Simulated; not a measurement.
## Electronic structure of SnO2 in real space

The calculation's input:

```
crystal:
  lattice:
    - [4.7201335122, 0.0, 0.0]
    - [0.0, 4.7206343096, 0.0]
    - [0.0, 0.0, 3.2631222561]
  atoms:
    - { symbol: Sn, position: [0.5, 0.5, 0.5014743437] }
    - { symbol: Sn, position: [0.0, 0.0, -0.0014743437] }
    - { symbol: O, position: [0.305992035, 0.3061675039, -0.0094078608] }
    - { symbol: O, position: [0.805992035, 0.1938324961, 0.5094078608] }
    - { symbol: O, position: [0.194007965, 0.8061675039, 0.5094078608] }
    - { symbol: O, position: [0.694007965, 0.6938324961, -0.0094078608] }
basis:
  ecutwfc: 520.0
kpoints:
  mp_grid: { grid: [6, 6, 8] }
hamiltonian:
  xc: lda
  pseudopotentials: { kind: paw, paw: { folder: soft_1 } }
scf:
  occupations: { method: gaussian, width: 0.05 }
output:
  forces: true
  stress: true
  eigenvalues: true
  write_density: true
  write_potential: true
  elf: true
  volumetric_format: npy
```

Command:

```sh
dft run input.yaml --threads 2 --pin off --max-ram 4096MiB --backend cpu --events-out ev --progress --plain --runs-dir out
```

Below, planes, directions and counts refer to the conventional cell (a = 4.72 Å, b = 4.72 Å, c = 3.26 Å, α = 90.00°, β = 90.00°, γ = 90.00°).

Space group P-42₁m (the run itself found P21212); a point of a scan over the structure, not its minimum; a structure from a database of computed crystals, not necessarily the ambient phase; changed on purpose from its base cell (mode 14 frozen in at -0.030 Å, normal strain along z +0.0233); not relaxed (largest force 0.5 eV/Å); computed pressure about −5 GPa in this cell; PAW files of the earlier set (soft_1).

Level of theory: DFT LDA, scalar-relativistic, plane waves, PAW.

The density is the valence pseudo-density of a PAW calculation; it isn't the true density close to the nuclei.

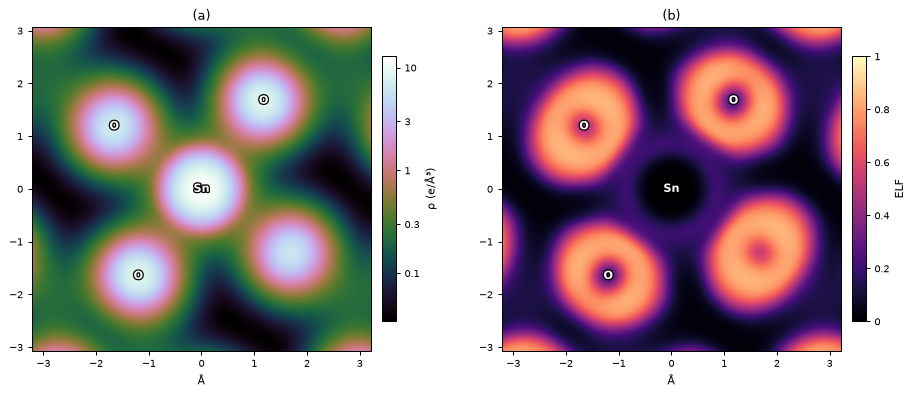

Figure 1. (a) valence charge density (pseudo); (b) electron localisation function on the (111) plane of the conventional cell.

Question: Read the bonding off the picture.

Answer: The plane passes through Sn and O nuclei. Atoms just off the plane (O, 0.3 Å away) can leave unmarked features too. Sn–O (2.04 Å): ρ at the midpoint is about 0.66 e/Å³; the ELF peaks at about 0.80 in the valence shell of O, 0.6 Å from its nucleus, and is about 0.25 at the midpoint; no localised pair shows between them. Between the atoms the lowest density in this plane is 0.03 e/Å³. The ELF also peaks beside O, away from the bonds: lone-pair regions.

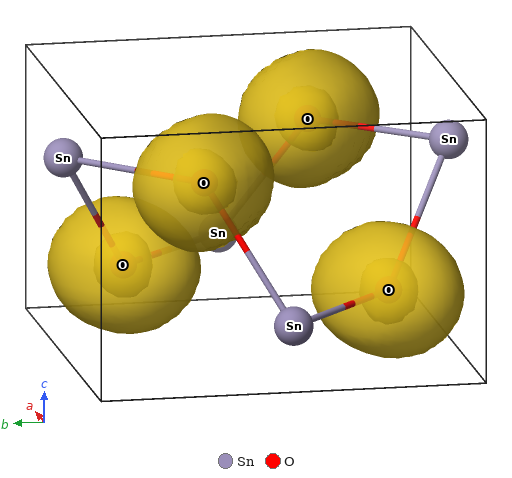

Figure 2. Isosurface of the electron localisation function at 0.7 (yellow), seen at an oblique angle. Only the valence region is drawn (cores and ρ < 0.01 e/Å³ removed). Sticks mark near contacts.

Question: What do the ELF domains correspond to?

Answer: The surface consists of four regions wrapped around O (the valence shell of each), counted in one cell of 6 atoms. Regions shared between cells count once.


 Sn–O (2.11 Å): the ELF peaks at about 0.80 in the valence shell of O, 0.6 Å from its nucleus, and is about 0.25 at the midpoint: no localised pair shows between them.

Question: Does the calculation give a band gap?

Answer: It is gapped, with a Kohn–Sham gap of 0.84 eV on the k-point mesh, an upper bound to the gap of this method.

Timing: the LDA single point behind this (6 atoms in its input) took 14 s of wall time on 2 threads of Intel Xeon Platinum 8375C (Ice Lake), with a peak memory of 0.5 GiB. The host was shared, and the program was a development build.
